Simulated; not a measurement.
**A series of single points on Ge**

System: Ge (R3, 8 atoms in the cell).
Method: DFT PBEsol, scalar-relativistic, plane waves, PAW, no spin polarisation.

The 7 runs differ only in the geometry, by a shift of atoms along one path in a fixed cell. The shift s is measured from run 4: Ge1 moves along the Cartesian direction (0.58, 0.58, −0.58). The structure derives from a Materials Project entry.

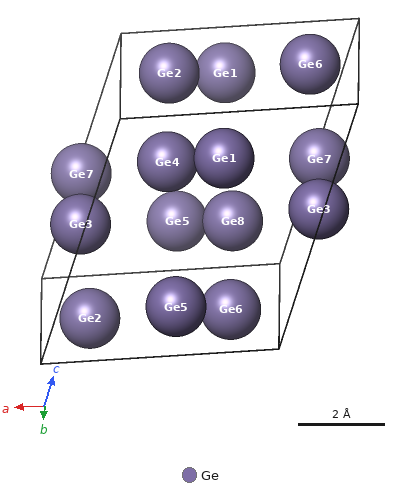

Figure 1. The structure of run 4 (spheres-only view of the cell of the calculation, seen at an oblique angle; atoms are numbered from 1 in the order of the input). An atom can appear more than once, as a periodic image.

**Input of run 4**
```yaml
crystal:
  lattice:
    - [-3.469663098, 3.469663098, 3.469663098]
    - [3.469663098, -3.469663098, 3.469663098]
    - [3.469663098, 3.469663098, -3.469663098]
  atoms:
    - { symbol: Ge, position: [0.5, 0.0, 0.8091504708] }
    - { symbol: Ge, position: [0.7958385093, 0.5, 0.0] }
    - { symbol: Ge, position: [0.0, 0.7958385093, 0.5] }
    - { symbol: Ge, position: [0.7041614907, 0.7041614907, 0.7041614907] }
    - { symbol: Ge, position: [0.5, 0.0, 0.2041614907] }
    - { symbol: Ge, position: [0.2041614907, 0.5, 0.0] }
    - { symbol: Ge, position: [0.0, 0.2041614907, 0.5] }
    - { symbol: Ge, position: [0.2958385093, 0.2958385093, 0.2958385093] }
basis:
  ecutwfc: 420
kpoints:
  mp_grid: { grid: [8, 8, 8] }
hamiltonian:
  xc: pbesol
scf:
  occupations: { method: gaussian, width: 0.15 }
output:
  forces: true
  stress: true
  eigenvalues: true
```

Command:
```bash
dft run input.yaml --threads 2 --pin off --max-ram 5120MiB --backend cpu --events-out ev --progress --plain --runs-dir out
```

Lattice vectors (Å) and fractional positions of run 4:
```
  -3.469663    3.469663    3.469663
   3.469663   -3.469663    3.469663
   3.469663    3.469663   -3.469663
Ge  0.500000 -0.000000  0.809150
Ge  0.795839  0.500000  0.000000
Ge -0.000000  0.795839  0.500000
Ge  0.704161  0.704161  0.704161
Ge  0.500000  0.000000  0.204161
Ge  0.204161  0.500000 -0.000000
Ge -0.000000  0.204161  0.500000
Ge  0.295839  0.295839  0.295839
```

Run 2 differs from it as follows:
```diff
-    - { symbol: Ge, position: [0.5, 0.0, 0.8091504708] }
+    - { symbol: Ge, position: [0.5, 0.0, 0.7692145863] }
```

**Results, with one run withheld**

| run | shift s of Ge1 (Å) | free energy per atom, from the lowest run given (meV) | pressure (GPa) | force along the path (eV/Å) |
| --- | --- | --- | --- | --- |
| 1 | −0.2800 | 11.53 | −0.35 | 0.769 |
| 2 | −0.2400 | ? | ? | ? |
| 3 | −0.1200 | 0.00 | −0.13 | 0.256 |
| 4 | 0.0000 | 2.66 | 0.26 | −0.703 |
| 5 | 0.0400 | 7.27 | 0.45 | −1.153 |
| 6 | 0.0800 | 14.32 | 0.68 | −1.682 |
| 7 | 0.1200 | 24.24 | 0.95 | −2.299 |

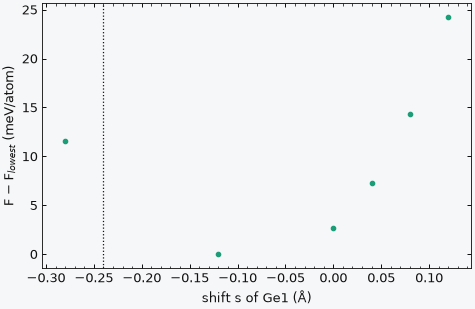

Figure 2. Free energy per atom of the runs given; the dotted line marks run 2.

What should run 2 give?

A cubic polynomial in the coordinate, fitted to the 6 runs given, misses them by at most 0.06 meV per atom. With x = s + 0.0267, it reads F = 0.68593 + 55.574 x + 594.74 x² + 814.7 x³ (meV per atom). At run 2 it gives 7.98 meV per atom, and the run itself gives 7.82. The slope of the fit gives a force −dF/ds of 0.696 eV/Å along the path (summed over the atoms that move), and the printed forces give 0.710 eV/Å. The fit has its minimum at s = −0.0791 Å.

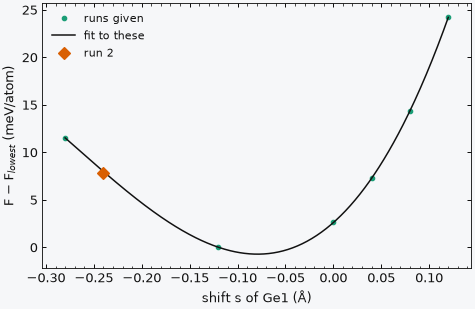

Figure 3. The fit and the withheld run.

**Output, shortened to warnings, some set-up lines, iterations and results (run 2)**
```
Basis set: ecut = 420 eV, 3319 PW (Γ), exchange–correlation on 90×90×90 points (8 copies of the dense FFT grid, shifted against one another)
Symmetry: 3 space group operations
k-points: 90 of 512 (time reversal used)
Initial density: superposition of atomic densities (neutral atoms: chi_scale 0, normalization atom), corrected by the library's trained network
[...]
SCF iter   1: F=—  HF=-34027.000036 eV  |F-HF|=—  |Δ(HF+E_count)|=         —  Δρ=2.14e-3  dr2=6.08e-3  ethr=1.77e-3  ⟨swp⟩=5.3  Hψ=21295  notcnv=0
SCF iter   2: F=—  HF=-34026.994412 eV  |F-HF|=—  |Δ(HF+E_count)|=   5.62e-3  Δρ=1.51e-3  dr2=3.03e-3  ethr=5.43e-6  ⟨swp⟩=2.1  Hψ=12146  notcnv=0
SCF iter   3: F=—  HF=-34026.994750 eV  |F-HF|=—  |Δ(HF+E_count)|=   3.38e-4  Δρ=8.76e-4  dr2=4.89e-4  ethr=2.70e-6  ⟨swp⟩=2.0  Hψ=10773  notcnv=0
SCF iter   4: F=—  HF=-34026.993910 eV  |F-HF|=—  |Δ(HF+E_count)|=   8.40e-4  Δρ=2.85e-4  dr2=9.10e-5  ethr=4.36e-7  ⟨swp⟩=2.0  Hψ=10770  notcnv=0
SCF iter   5: F=—  HF=-34026.993950 eV  |F-HF|=—  |Δ(HF+E_count)|=   4.00e-5  Δρ=1.57e-4  dr2=1.89e-5  ethr=8.13e-8  ⟨swp⟩=2.0  Hψ=10771  notcnv=0
SCF iter   6: F=—  HF=-34026.993942 eV  |F-HF|=—  |Δ(HF+E_count)|=   7.62e-6  Δρ=2.27e-5  dr2=4.63e-7  ethr=1.68e-8  ⟨swp⟩=2.0  Hψ=9330  notcnv=0
SCF iter   7: F=—  HF=-34026.993942 eV  |F-HF|=—  |Δ(HF+E_count)|=   1.76e-7  Δρ=9.29e-6  dr2=6.51e-8  ethr=8.93e-11  ⟨swp⟩=7.7  Hψ=25842  notcnv=0
SCF iter   8: F=-34026.993942 eV  HF=-34026.993942 eV  |F-HF|=3.82e-8  |Δ(HF+E_count)|=   6.30e-8  Δρ=5.00e-6  dr2=1.94e-8  ethr=5.81e-11  ⟨swp⟩=3.4  Hψ=16682  notcnv=0
SCF 1 converged in 8 iterations: F = -34026.993942 eV  dr2 = 1.94e-8
SCF converged after 8 iterations
Free energy (F): -34026.993942 eV
Harris-Foulkes:  -34026.993942 eV  (|F-HF|=3.82e-8)
Internal energy: -34026.975678 eV  (E = F + TS)
E sigma→0 (E₀):  -34026.984810 eV
Entropy (-TS):   -0.018264 eV (-2.283 meV/atom)
Fermi energy:    9.397091 eV
--- Per-component energies (eV) ---
  E_band       = -1097.217617
  E_kinetic    = 890.306981
  E_local      = -18677.958281  (includes V_loc(G=0)·N_el)
  E_nonlocal   = 3356.127968
  E_hartree    = 8174.398206
  E_xc         = -599.743966
  E_vxc        = -517.713395  (∫ρ·V_xc dr)
  E_paw        = -15827.805144  (= ΣΔE_a)
  E_vpaw       = -2496.800401  (= ΣTr[D̂ρ^β])
  E_aug_tail   = 0.002333  (compensation charges beyond the density's cutoff)
  E_ewald      = -11349.647266
  E_core_change = 7.343490  (= ΣΔE_core)
  E_smearing   = -0.018264  (= −TS)
  E_closure    = -0.000000  (closes the sum)
  Σ components = -34026.993942   (vs F -34026.993942, Δ=0.00e0)
--- Forces (eV/Å), atoms counted from 1 ---
  atom   1  Ge     0.41003656     0.41003656    -0.41003656
  atom   2  Ge     0.09730070    -0.02569979     0.08018887
  atom   3  Ge    -0.02569979    -0.08018887    -0.09730070
  atom   4  Ge    -0.08018887     0.09730070     0.02569979
  atom   5  Ge    -0.32091732    -0.32091732     0.32091732
  atom   6  Ge    -0.03294781    -0.01064502     0.03693719
  atom   7  Ge    -0.01064502    -0.03693719     0.03294781
  atom   8  Ge    -0.03693719    -0.03294781     0.01064502
  max |Σ_I F_I| component: 1.26e-6 eV/Å
--- Stress (GPa, compression-positive) ---
       -0.318341      -0.729896       0.729896
       -0.729896      -0.318341       0.729896
        0.729896       0.729896      -0.318341
  P = ⅓ Tr σ = -0.3183 GPa (-3.183 kbar)
```

Timing: 7 timed runs behind this (PBEsol single point; inputs of 8 atoms) took 42 to 49 s of wall time each (median 44 s), on 2 threads of Arm Neoverse V2. The hosts were shared, so the times are rough. The program was a development build.
